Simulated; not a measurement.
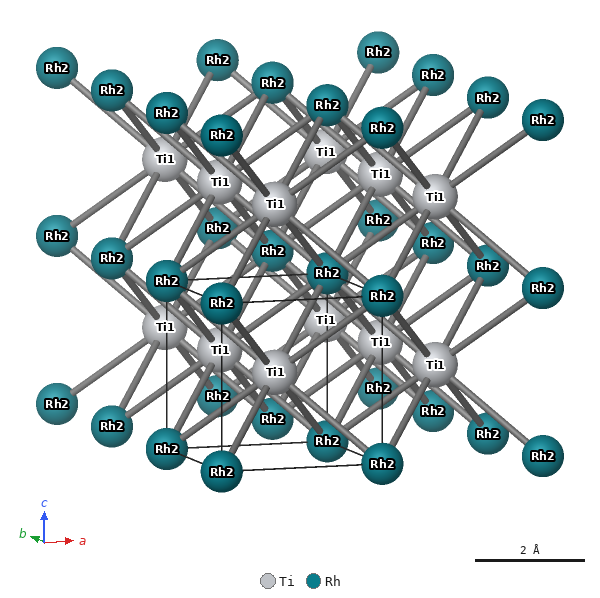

The starting point is a symmetric starting cell of TiRh. A ball-and-stick model of the cell of the calculation, repeated 2 × 3 × 2 with one cell outlined, seen slightly off an axis.

The calculation used an electronic-structure code, DFT PBE, scalar-relativistic, plane waves, PAW. Settings: plane-wave cutoff 420 eV; k-point mesh 14 × 14 × 14; occupations gaussian; smearing width 0.1 eV; no spin polarisation.

Change: All lengths are scaled by −1.1 % (volume −3.4 %), the atoms keeping their fractional coordinates. No relaxation follows. The starting cell wasn't computed here and needn't be at equilibrium, so the pressure needn't be due to the change alone.

The input:
```yaml
crystal:
  lattice:
    - [3.0797510012, 0.0, 0.0]
    - [0.0, 3.0797510012, 0.0]
    - [0.0, 0.0, 3.0797510012]
  atoms:
    - { symbol: Ti, position: [0.5, 0.5, 0.5] }
    - { symbol: Rh, position: [0.0, 0.0, 0.0] }
basis:
  ecutwfc: 420
kpoints:
  mp_grid: { grid: [14, 14, 14] }
hamiltonian:
  xc: pbe
scf:
  occupations: { method: gaussian, width: 0.1 }
output:
  forces: true
  stress: true
  eigenvalues: true
```

Command:
```bash
dft run input.yaml --threads 1 --pin off --max-ram 1331MiB --backend cpu --events-out ev --progress --plain --runs-dir out
```

Q: What is the effect?

A: The pressure is 5.8 GPa (not all of it need come from the change, since the unchanged cell can be under pressure at this level too). All forces vanish by symmetry. Among the bonded contacts that change: Rh–Ti 2.698 → 2.667 Å. The space group stays Pm-3m (No. 221).

Time and hardware: the PBE single point behind this (2 atoms in its input) needed 2.7 s on one thread (processor not recorded). The program was a development build.
